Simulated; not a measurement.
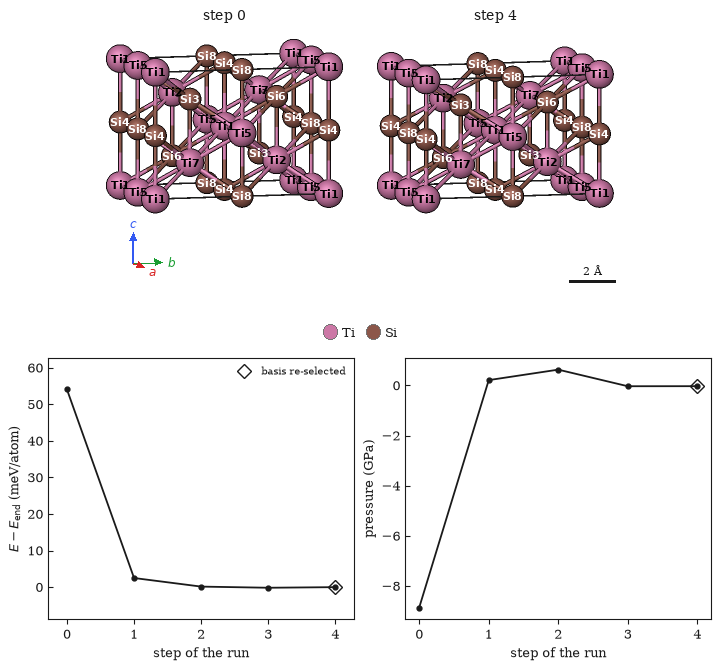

First and last geometry of a relaxation of crystalline TiSi (set up in Imma), with the history of the run. The picture is a ball-and-stick view of the conventional cell (2 times the calculation's cell), seen slightly off an axis. Lengths and directions refer to the drawn axes.

Case: 4 of 8 Ti sites taken by Si, cell and atoms relaxed.

The calculation used an electronic-structure code, DFT PBE, scalar-relativistic, plane waves, PAW. (plane-wave cutoff 420 eV; k-point mesh 8 × 8 × 8; occupations gaussian; smearing width 0.1 eV; no spin polarisation; cell and atoms relaxed; force threshold 0.015 eV/Å; at most 60 steps)

**Did the run converge, and what did it change?**

It converged. Over 3 accepted moves (4 points after the start) the energy falls by 54.1 meV per atom. All forces vanish by symmetry, so only the cell relaxes. The pressure goes from −8.86 to −0.03 GPa. The SCF was repeated once at an unchanged geometry on a basis and grid sized afresh for the cell, which shifted the energy by 0.2 meV per atom at most. No atom moves by more than 0.005 Å relative to the cell. The volume changes by −6.9 %, with a 5.647 → 5.600 Å (−0.8 %), b 7.987 → 7.984 Å (0.0 %), c 5.647 → 5.303 Å (−6.1 %). Near-neighbour distances that change, for instance: Si3–Ti7 2.824 → 2.652 Å, Si3–Ti5 2.824 → 2.775 Å, Ti1–Ti2 2.824 → 2.775 Å, Si6–Ti7 2.824 → 2.800 Å. The space group stays Imma (No. 74).

The PBE cell relaxation behind this (8 atoms in its input) took 3.8 min of wall time on one thread of Intel Xeon Platinum 8259CL (Skylake/Cascade Lake), with a peak memory of 0.71 GiB. The command was `dft run input.yaml --threads 1 --pin off --max-ram 2560MiB --backend cpu --events-out ev --progress --plain --runs-dir out`. The host was shared, so the time is rough. The program was a development build.
